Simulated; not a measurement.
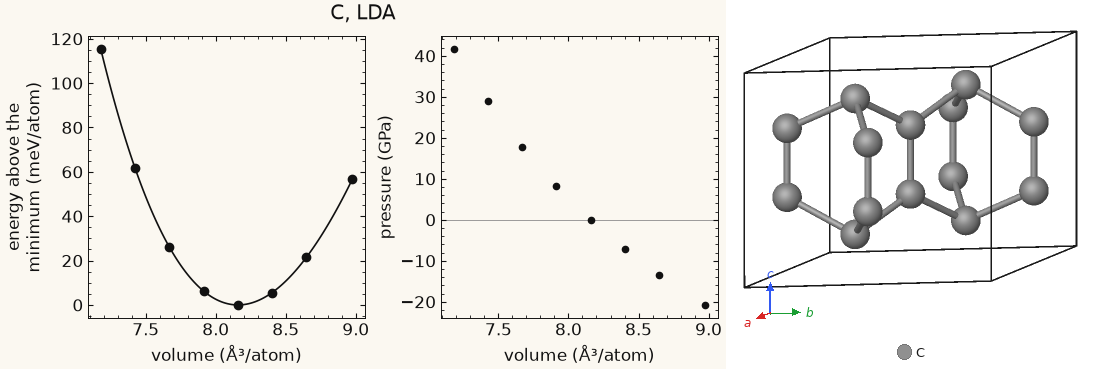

**Figure.** Energy above the minimum and pressure against volume for C, space group P6/mmm (No. 191). The conventional cell is drawn beside the plot.

A third-order Birch–Murnaghan fit gives V0 = 8.16 Å³/atom, B0 = 258 GPa and B′ = 3.6. The energy above the minimum is 115.3 meV/atom at volume 7.180 Å³/atom and 56.6 meV/atom at 8.975 Å³/atom; the lowest computed point is at volume 8.159 Å³/atom (0.0 meV/atom), in a single well. The pressure falls from 41.62 GPa at volume 7.180 Å³/atom to −20.78 GPa at 8.975 Å³/atom, and changes sign near 8.16 Å³/atom. The solid is metallic at every point.

Method: third-order Birch-Murnaghan fit to density functional energies at scaled volumes of the given relaxed cell, shape and atoms relaxed at each volume (as far as symmetry leaves them free); energies count from the fitted minimum; plane waves with PAW datasets, Γ-centred k mesh. Level: LDA, no spin polarisation.

- wave cutoff: 420 eV
- k mesh: 12×12×10
- occupations: Gaussian
- smearing width: 0.1 eV

Cell as given: a = 4.775 Å, b = 4.775 Å, c = 4.132 Å, α = 90.00°, β = 90.00°, γ = 120.00°; 10 atoms.

Wall-clock times with 10 atoms in the input, where recorded: LDA cell relaxation, 19 s; LDA fixed-volume relaxation (7 runs), 18 to 26 s each. They ran on 2 threads of Intel Xeon 6975P-C (Granite Rapids). The times give a sense of scale, and aren't a controlled comparison. The hosts were shared, so the times are rough. The program was a development build.
